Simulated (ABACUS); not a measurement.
Geometry relaxation, with input and output: SnSe (part 1 of 3)

SnSe (Fm-3m, 2 atoms in the cell), computed with Kohn-Sham DFT of a periodic cell, PBE, PseudoDojo NC SR 0.4.1 PBE standard, no spin polarisation (ABACUS 3.10.1).

The structure derives from an entry of the Crystallography Open Database. It belongs to a series of runs on one base structure; here: pressure_kbar = 50.

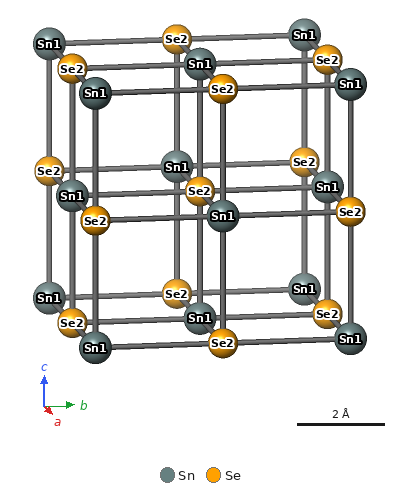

**Figure 1.** The structure as given in the input (ball-and-stick view of the cell 4 times as large as that of the calculation, set on its symmetry axes, seen slightly off an axis; atoms are numbered from 1 in the order of the input). An atom can appear more than once, as a periodic image.

**Results in brief**

| quantity | value |
| --- | --- |
| outcome | converged |
| space group (tolerance 0.01 Å) | Fm-3m (225) |
| electrons treated | 30 |
| free energy | −5444.2964 eV |
| Fermi energy | 10.977 eV |
| gap on the k-point mesh | 0.91 eV |
| pressure | 4.99 GPa |
| final volume | 50.75 Å³ |
| largest force (length of the vector) at the end | under 0.001 eV/Å |
| final cell | a = 4.156 Å, b = 4.156 Å, c = 4.156 Å, α = 60.00°, β = 60.00°, γ = 60.00° |
| hardware | 4 threads of Intel Xeon (Granite Rapids), 64 GiB of memory available, shared host |

**The input**
```python
"""ABACUS run from a structure file: ASE reads it, the script writes STRU, KPT and INPUT."""
import re
import subprocess
from ase.io import read
from ase.units import Bohr

atoms = read("POSCAR")
atoms = atoms[(-atoms.numbers).argsort(kind="stable")]  # ABACUS lists atoms element by element
pseudo = {'Sn': 'Sn.upf', 'Se': 'Se.upf'}
orbital = {}
magmoms = None
kmesh = [6, 6, 6]
params = {
    'suffix': 'SnSe',
    'calculation': 'cell-relax',
    'basis_type': 'pw',
    'pseudo_dir': './',
    'symmetry': 1,
    'dft_functional': 'pbe',
    'ecutwfc': 87,
    'pseudo_rcut': 7,
    'nspin': 1,
    'nbands': 19,
    'ks_solver': 'dav',
    'smearing_method': 'fd',
    'smearing_sigma': 0.00367493,
    'scf_thr': 1e-08,
    'scf_nmax': 100,
    'mixing_type': 'broyden',
    'mixing_beta': 0.7,
    'cal_force': 1,
    'cal_stress': 1,
    'relax_nmax': 60,
    'force_thr_ev': 0.01,
    'relax_method': 'cg',
    'out_stru': 1,
    'stress_thr': 0.2,
    'press1': 50,
    'press2': 50,
    'press3': 50,
    'kpar': 4,
}

symbols = atoms.get_chemical_symbols()
elements = list(dict.fromkeys(symbols))
lines = ["ATOMIC_SPECIES"] + [f"{e} {atoms.get_masses()[symbols.index(e)]:.4f} {pseudo[e]}" for e in elements]
if orbital:
    lines += ["", "NUMERICAL_ORBITAL"] + [orbital[e] for e in elements]
lines += ["", "LATTICE_CONSTANT", f"{1 / Bohr:.10f}", "", "LATTICE_VECTORS"]
lines += [" ".join(f"{x:.10f}" for x in v) for v in atoms.cell]
lines += ["", "ATOMIC_POSITIONS", "Direct"]
for e in elements:
    lines += ["", e, "0.0", str(symbols.count(e))]
    for i, p in enumerate(atoms.get_scaled_positions(wrap=False)):
        if symbols[i] == e:
            mag = "" if magmoms is None else " mag " + " ".join(str(x) for x in (magmoms[i] if isinstance(magmoms[i], list) else [magmoms[i]]))
            lines.append(" ".join(f"{x:.10f}" for x in p) + " 1 1 1" + mag)
open("STRU", "w").write("\n".join(lines) + "\n")
open("KPT", "w").write("K_POINTS\n0\nGamma\n%d %d %d 0 0 0\n" % tuple(kmesh))
open("INPUT", "w").write("INPUT_PARAMETERS\n" + "".join(f"{k:<20s}{v}\n" for k, v in params.items()))

done = subprocess.run(['mpirun', '-np', '4', 'abacus'])
if done.returncode:
    raise SystemExit(done.returncode)
log = open("OUT.SnSe/running_cell-relax.log").read()
print("final energy (eV):", re.findall(r"FINAL_ETOT_IS (\S+)", log))
```

**File POSCAR**
```
SnSe
1.0
    0.0000000000      3.0100000000      3.0100000000
    3.0100000000      0.0000000000      3.0100000000
    3.0100000000      3.0100000000      0.0000000000
Sn Se
1 1
Direct
    0.0000000000      0.0000000000      0.0000000000
    0.5000000000      0.5000000000      0.5000000000
```

**File INPUT**
```
INPUT_PARAMETERS
suffix              SnSe
calculation         cell-relax
basis_type          pw
pseudo_dir          ./
symmetry            1
dft_functional      pbe
ecutwfc             87
pseudo_rcut         7
nspin               1
nbands              19
ks_solver           dav
smearing_method     fd
smearing_sigma      0.00367493
scf_thr             1e-08
scf_nmax            100
mixing_type         broyden
mixing_beta         0.7
cal_force           1
cal_stress          1
relax_nmax          60
force_thr_ev        0.01
relax_method        cg
out_stru            1
stress_thr          0.2
press1              50
press2              50
press3              50
kpar                4
```

**File STRU**
```
ATOMIC_SPECIES
Sn 118.7100 Sn.upf
Se 78.9710 Se.upf

LATTICE_CONSTANT
1.8897261258

LATTICE_VECTORS
0.0000000000 3.0100000000 3.0100000000
3.0100000000 0.0000000000 3.0100000000
3.0100000000 3.0100000000 0.0000000000

ATOMIC_POSITIONS
Direct

Sn
0.0
1
0.0000000000 0.0000000000 -0.0000000000 1 1 1

Se
0.0
1
0.5000000000 0.5000000000 0.5000000000 1 1 1
```

**File KPT**
```
K_POINTS
0
Gamma
6 6 6 0 0 0
```

Command:
```bash
OMP_NUM_THREADS=1 python run_abacus.py > log
```

**The program's output**
```
ABACUS v3.10.1

               Atomic-orbital Based Ab-initio Computation at UStc

 ------------------------------------------------------------------------------------

 READING GENERAL INFORMATION
                           global_out_dir = OUT.SnSe/
                           global_in_card = INPUT
                               pseudo_dir = ./
                              orbital_dir =
                                    DSIZE = 4
                                    GSIZE = 1

 READING UNITCELL INFORMATION
                                    ntype = 2
                  lattice constant (Bohr) = 1.88973
              lattice constant (Angstrom) = 1

 READING ATOM TYPE 1
                               atom label = Sn
                      L=0, number of zeta = 1
                      L=1, number of zeta = 1
                      L=2, number of zeta = 1
             number of atom for this type = 1

 READING ATOM TYPE 2
                               atom label = Se
                      L=0, number of zeta = 1
                      L=1, number of zeta = 1
                      L=2, number of zeta = 1
             number of atom for this type = 1

                        TOTAL ATOM NUMBER = 2
DIRECT COORDINATES
    atom                   x                   y                   z     mag                  vx                  vy                  vz
taud_Sn1            0.0000000000        0.0000000000        0.0000000000  0.0000        0.0000000000        0.0000000000        0.0000000000
taud_Se1            0.5000000000        0.5000000000        0.5000000000  0.0000        0.0000000000        0.0000000000        0.0000000000

                          Volume (Bohr^3) = 368.066
                             Volume (A^3) = 54.5417

 Lattice vectors: (Cartesian coordinate: in unit of a_0)
                   +0               +3.01               +3.01
                +3.01                  +0               +3.01
                +3.01               +3.01                  +0
 Reciprocal vectors: (Cartesian coordinate: in unit of 2 pi/a_0)
            -0.166113           +0.166113           +0.166113
            +0.166113           -0.166113           +0.166113
            +0.166113           +0.166113           -0.166113
 The esolver type has been set to : ksdft_pw

                PAO radial cut off (Bohr) = 7

 Read in pseudopotential file is Sn.upf
                     pseudopotential type = NC
          exchange-correlation functional = PBE
                 nonlocal core correction = 1
                        valence electrons = 14
                                     lmax = 2
                           number of zeta = 3
                     number of projectors = 6
                           L of projector = 0
                           L of projector = 0
                           L of projector = 1
                           L of projector = 1
                           L of projector = 2
                           L of projector = 2
                PAO radial cut off (Bohr) = 7

 Read in pseudopotential file is Se.upf
                     pseudopotential type = NC
          exchange-correlation functional = PBE
                 nonlocal core correction = 1
                        valence electrons = 16
                                     lmax = 2
                           number of zeta = 3
                     number of projectors = 6
                           L of projector = 0
                           L of projector = 0
                           L of projector = 1
                           L of projector = 1
                           L of projector = 2
                           L of projector = 2
     initial pseudo atomic orbital number = 18

 SETUP THE ELECTRONS NUMBER
            electron number of element Sn = 14
      total electron number of element Sn = 14
            electron number of element Se = 16
      total electron number of element Se = 16
            AUTOSET number of electrons:  = 30
                           occupied bands = 15
                                   NBANDS = 19
                                   NLOCAL = 18

%%%%%%%%%%%%%%%%%%%%%%%%%%%%%%%%%%%%%%%%%%%%%%%%%%%%%%%%%%%%%%%%%%%%%%%%%%%%%%%%%%%%%%%%%%%%%%%%%%%%%%%%%%
 Warning: the number of valence electrons in pseudopotential > 4 for Sn: [Kr] 4d10 5s2 5p2
 Warning: the number of valence electrons in pseudopotential > 6 for Se: [Ar] 3d10 4s2 4p4
 Pseudopotentials with additional electrons can yield (more) accurate outcomes, but may be less efficient.
 If you're confident that your chosen pseudopotential is appropriate, you can safely ignore this warning.
%%%%%%%%%%%%%%%%%%%%%%%%%%%%%%%%%%%%%%%%%%%%%%%%%%%%%%%%%%%%%%%%%%%%%%%%%%%%%%%%%%%%%%%%%%%%%%%%%%%%%%%%%%

 SETUP THE PLANE WAVE BASIS
 energy cutoff for charge/potential (unit:Ry) = 348
            fft grid for charge/potential = [ 48, 48, 48 ]
                        fft grid division = [ 1, 1, 1 ]
        big fft grid for charge/potential = [ 48, 48, 48 ]
                                     nbxx = 110592
                                     nrxx = 110592

 SETUP PLANE WAVES FOR CHARGE/POTENTIAL
                    number of plane waves = 40533
                         number of sticks = 1555

 PARALLEL PW FOR CHARGE/POTENTIAL
     PROC   COLUMNS(POT)             PW
        1           1555          40533
 --------------- sum -------------------
        1           1555          40533
                            number of |g| = 383
                                  max |g| = 31.4566
                                  min |g| = 0

----------- Double Check Mixing Parameters Begin ------------
mixing_type: broyden
mixing_beta: 0.7
mixing_gg0: 1
mixing_gg0_min: 0.1
mixing_ndim: 8
----------- Double Check Mixing Parameters End ------------

 LATTICE VECTORS: (CARTESIAN COORDINATE: IN UNIT OF A0)
                   +0               +3.01               +3.01
                +3.01                  +0               +3.01
                +3.01               +3.01                  +0
                       right hand lattice = 1
                                   NORM_A = 4.25678
                                   NORM_B = 4.25678
                                   NORM_C = 4.25678
                           ALPHA (DEGREE) = 60
                           BETA  (DEGREE) = 60
                           GAMMA (DEGREE) = 60

 The lattice vectors have been changed (STRU_SIMPLE.cif)

(for optimal symmetric configuration:)
                             BRAVAIS TYPE = 3
                     BRAVAIS LATTICE NAME = 03. Cubic F (face-centered)
                                    ibrav = 3
                                    IBRAV = 3
                                  BRAVAIS = FACE CENTERED CUBIC
                       LATTICE CONSTANT A = 6.02
Original cell was already a primitive cell.
                        ROTATION MATRICES = 48
              PURE POINT GROUP OPERATIONS = 48
                   SPACE GROUP OPERATIONS = 48
                              POINT GROUP = O_h
               POINT GROUP IN SPACE GROUP = O_h

 SETUP K-POINTS
                                    nspin = 1
                   Input type of k points = Monkhorst-Pack(Gamma)
                                   nkstot = 216
                       right hand lattice = 1
(for reciprocal lattice: )
                             BRAVAIS TYPE = 2
                     BRAVAIS LATTICE NAME = 02. Cubic I (body-centered)
                                    ibrav = 2
                       right hand lattice = 1
(for k-lattice: )
                             BRAVAIS TYPE = 2
                     BRAVAIS LATTICE NAME = 02. Cubic I (body-centered)
                                    ibrav = 2
                       right hand lattice = 1
                        ROTATION MATRICES = 48
                               nkstot_ibz = 16
K-POINTS REDUCTION ACCORDING TO SYMMETRY
     IBZ    DIRECT_X    DIRECT_Y    DIRECT_Z  WEIGHT  ibz2bz
       1  0.00000000  0.00000000  0.00000000  0.0046       0
       2  0.16666667  0.16666667  0.16666667  0.0370       1
       3  0.33333333  0.33333333  0.33333333  0.0370       2
       4  0.50000000  0.50000000  0.50000000  0.0185       3
       5  0.16666667  0.16666667  0.00000000  0.0278       7
       6  0.33333333  0.33333333  0.16666667  0.1111       8
       7  0.50000000  0.50000000  0.33333333  0.1111       9
       8  0.50000000  0.33333333  0.33333333  0.1111      10
       9  0.33333333  0.16666667  0.16666667  0.0556      11
      10  0.33333333  0.33333333  0.00000000  0.0278      14
      11  0.50000000  0.50000000  0.16666667  0.1111      15
      12 -0.33333333  0.33333333  0.33333333  0.0556      16
      13  0.50000000  0.50000000  0.00000000  0.0139      21
      14  0.50000000  0.33333333  0.16666667  0.1111      51
      15  0.50000000  0.33333333 -0.33333333  0.1111      52
      16  0.50000000  0.33333333 -0.16666667  0.0556      58

                               nkstot now = 16
[... K-POINTS DIRECT COORDINATES: 16 rows ...]

           k-point number in this process = 4
       minimum distributed K point number = 4
[... stars of the k points ...]

[... K-POINTS CARTESIAN COORDINATES: 4 rows ...]

[... K-POINTS DIRECT COORDINATES: 4 rows ...]

 SETUP PLANE WAVES FOR WAVE FUNCTIONS
     energy cutoff for wavefunc (unit:Ry) = 87
              fft grid for wave functions = [ 48, 48, 48 ]
                    number of plane waves = 5961
                         number of sticks = 433

 PARALLEL PW FOR WAVE FUNCTIONS
     PROC   COLUMNS(POT)             PW
        1            433           5961
 --------------- sum -------------------
        1            433           5961

 SETUP NONLOCAL PSEUDOPOTENTIALS IN PLANE WAVE BASIS
 Sn non-local projectors:
 projector 1 L=0
 projector 2 L=0
 projector 3 L=1
 projector 4 L=1
 projector 5 L=2
 projector 6 L=2
 Se non-local projectors:
 projector 1 L=0
 projector 2 L=0
 projector 3 L=1
 projector 4 L=1
 projector 5 L=2
 projector 6 L=2
      TOTAL NUMBER OF NONLOCAL PROJECTORS = 36

 Init Non-Local PseudoPotential table :
 Init Non-Local-Pseudopotential done.

                                     npwx = 5084

 Make real space PAO into reciprocal space.
       max mesh points in Pseudopotential = 701
     dq(describe PAO in reciprocal space) = 0.01
                                    max q = 1873

 number of pseudo atomic orbitals for Sn is 3
WARNING: norm of atomic wavefunction # 2 of atomic type Sn is 0.999783, renormalized
WARNING: norm of atomic wavefunction # 3 of atomic type Sn is 0.992073, renormalized

 number of pseudo atomic orbitals for Se is 3
WARNING: norm of atomic wavefunction # 2 of atomic type Se is 0.999994, renormalized
WARNING: norm of atomic wavefunction # 3 of atomic type Se is 0.99943, renormalized

 -------------------------------------------
 STEP OF RELAXATION : 1
 -------------------------------------------
                                 init_chg = atomic

 PW ALGORITHM --------------- ION=   1  ELEC=   1--------------------------------

 Notice: Threshold on eigenvalues was too large.
 hsover_error=0.3 > DRHO=0.0538838
 Origin diag ethr = 0.01
 New diag ethr = 0.000179613

 Density error is 0.0535509379895
                          Error Threshold = 0.000179612620018
----------------------------------------------------------
     Energy           Rydberg                 eV
----------------------------------------------------------
 E_KohnSham     -400.1370293263      -5444.1435796302
 E_Harris       -399.0471724153      -5429.3153156358
 E_Fermi        0.7094913301         9.6531247708
----------------------------------------------------------

 PW ALGORITHM --------------- ION=   1  ELEC=   2--------------------------------

 Density error is 0.00807667671598
                          Error Threshold = 0.000178503126632
----------------------------------------------------------
     Energy           Rydberg                 eV
----------------------------------------------------------
 E_KohnSham     -400.1510257882      -5444.3340112644
 E_Harris       -401.0673257502      -5456.8009118244
 E_Fermi        0.7190324968         9.7829390037
----------------------------------------------------------

 PW ALGORITHM --------------- ION=   1  ELEC=   3--------------------------------

 Density error is 0.000300518644255
                          Error Threshold = 2.69222557199e-05
----------------------------------------------------------
     Energy           Rydberg                 eV
----------------------------------------------------------
 E_KohnSham     -400.1528649184      -5444.3590339140
 E_Harris       -400.1307096091      -5444.0575954667
 E_Fermi        0.7155083574         9.7349906275
----------------------------------------------------------

 PW ALGORITHM --------------- ION=   1  ELEC=   4--------------------------------

 Density error is 6.33276821897e-06
                          Error Threshold = 1.00172881418e-06
----------------------------------------------------------
     Energy           Rydberg                 eV
----------------------------------------------------------
 E_KohnSham     -400.1529047239      -5444.3595754963
 E_Harris       -400.1364434966      -5444.1356090087
 E_Fermi        0.7163437652         9.7463569333
----------------------------------------------------------

 PW ALGORITHM --------------- ION=   1  ELEC=   5--------------------------------

 Density error is 7.54296938034e-07
                          Error Threshold = 2.11092273966e-08
----------------------------------------------------------
     Energy           Rydberg                 eV
----------------------------------------------------------
 E_KohnSham     -400.1529064991      -5444.3595996488
 E_Harris       -400.1503055167      -5444.3242114685
 E_Fermi        0.7165306192         9.7488992130
----------------------------------------------------------

 PW ALGORITHM --------------- ION=   1  ELEC=   6--------------------------------

 Density error is 3.22026936091e-08
                          Error Threshold = 2.51432312678e-09
```
